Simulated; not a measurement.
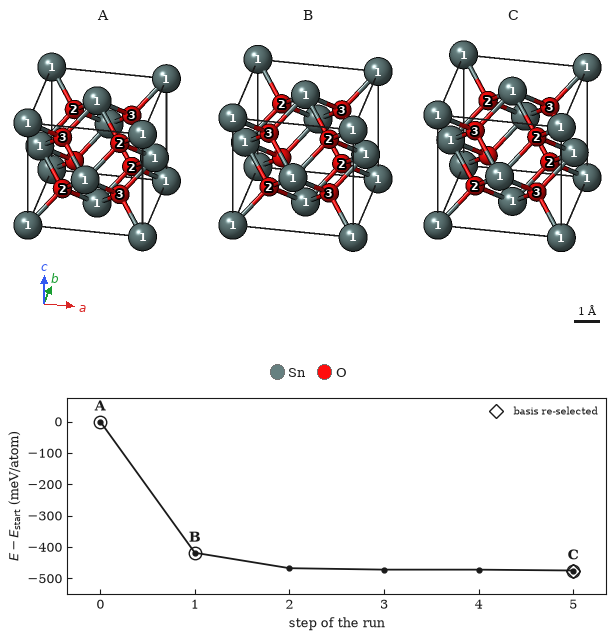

Frames of a relaxation of a crystal of SnO2 (a generated structure, set up in Fm-3m) (coarse preliminary run), marked on the history of the run. The picture is a ball-and-stick view of the conventional cell (4 times the calculation's cell), seen from a free direction. Lengths and directions refer to the drawn axes.

Case: Zr → Sn on all its sites, cell and atoms relaxed.

All numbers below come from DFT r2SCAN, scalar-relativistic, plane waves, PAW. (plane-wave cutoff 500 eV; k-point mesh 8 × 8 × 8; occupations gaussian; smearing width 0.1 eV; no spin polarisation; cell and atoms relaxed; force threshold 0.05 eV/Å; at most 60 steps)

What happens along the run?

Answer. Over 4 accepted moves (5 points after the start) the energy falls by 475 meV per atom. All forces vanish by symmetry, so only the cell relaxes. Pressure: 85.98 GPa at the start and 0.30 GPa at the end. At 1 point the geometry stayed and the basis and grid were re-selected for the new cell (energy shift of 2.7 meV per atom at most each time). The atoms keep their places relative to the cell (all moves are under 0.005 Å). The volume changes by +25.0 %, with a = b = c 4.702 → 5.065 Å (+7.7 %). Some distances before and after: Sn1–O2 2.036 → 2.193 Å. The space group stays Fm-3m (No. 225). The run took 9 s on 1 thread of Oxide Virtual Turin-like Processor (Zen 5), on a shared host, peak memory 0.44 GiB. From step 0 to 1: volume +15.3 %, energy −418 meV per atom. From step 1 to 5: volume +8.4 %, energy −56.5 meV per atom.

```csv
step,"E − E(0), meV/atom","pressure, GPa","volume, Å³/atom",note
0,0.00,85.98,8.661,
1,-418.26,22.49,9.991,
2,-467.44,6.07,10.564,
3,-472.04,0.74,10.793,
4,-472.09,0.00,10.827,
5,-474.80,0.30,10.827,"same geometry, new basis"
```
